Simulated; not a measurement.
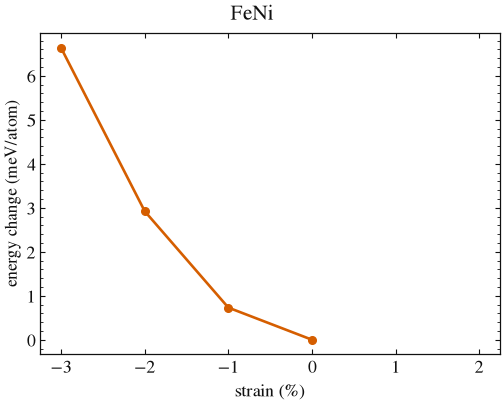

Plotted: energy change against strain for FeNi, space group P4/mmm (No. 123).

Cell as given: a = 2.468 Å, b = 2.468 Å, c = 3.533 Å, α = 90.00°, β = 90.00°, γ = 90.00°; 2 atoms.

Method: energy, stress and cell of a relaxed crystal along a series of strains, atoms and what the cell freedom names relaxed within the symmetry; plane waves with PAW datasets, Γ-centred k mesh; energies extrapolated to zero smearing. Level: PBEsol, collinear spin. The state reached is ferromagnetic.

wave cutoff 420 eV; k mesh 16×16×12; occupations Gaussian; smearing width 0.1 eV; strain kind uniaxial along c; cell freedom lengths a and b free, angles held.

The points at strain 1 % and 2 % are left out of the plot. What values does the calculation give there?

```json
{"strain (%)": "1", "energy change (meV/atom)": "0.73"}
{"strain (%)": "2", "energy change (meV/atom)": "2.92"}
```

Wall-clock times with 2 atoms in the input: PBEsol single point, 29 s; PBEsol cell relaxation (5 runs), 76 s to 2 min each. They ran on one thread (processor not recorded). This isn't a like-for-like benchmark. The program was a development build.
